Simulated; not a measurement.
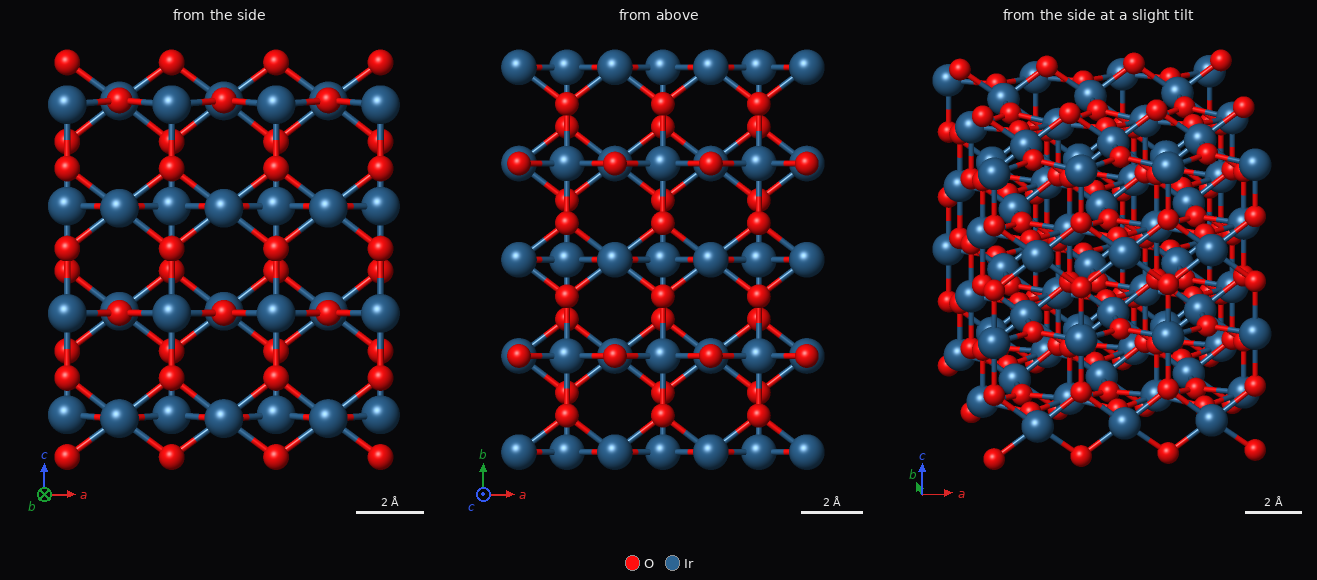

A ball-and-stick picture of a periodic slab, seen from the side, from above and from the side at a slight tilt. The surface normal points up in side views; the vacuum is left out. 3×2 cells are drawn in the plane, with atoms at the edges repeated.

The cell holds 8 Ir, 16 O. The slab was cut from bulk IrO2 (P4_2/mnm).

**How is each face terminated?**

The top face ends in O, the bottom face in O. The two faces are alike.

**Give the thickness from the bottom atom to the top atom.**

About 12 Å from the lowest to the highest atom.

**How are the atomic planes stacked?**

Twelve planes: O / IrO / O / O / IrO / O / O / IrO / O / O / IrO / O.

**Which lattice plane is parallel to the surface?**

(1 1 0).

All computed values are from DFT PBEsol, scalar-relativistic, plane waves, PAW. Settings: a 420 eV plane-wave basis, k-grid 11×6×1, Gaussian smearing of 0.1 eV, no spin polarisation.

**How large is the work function at the top and at the bottom?**

6.01 eV on both faces.

Its origin is a structure based on an entry of the Crystallography Open Database, from which, or from its relaxed cell, a slab was cut. The atoms were relaxed in a fixed cell with the program, DFT PBEsol, scalar-relativistic, plane waves, PAW.

Time and hardware: the PBEsol relaxation behind this (24 atoms in its input) took 3 min (wall time) on 2 threads of AMD EPYC 9R45 (Zen 5), with a peak memory of 2 GiB. Launch command: `dft run input.yaml --threads 2 --pin off --max-ram 5120MiB --backend cpu --events-out ev --progress --plain --runs-dir out`. The host was shared with other jobs. The program was a development build.
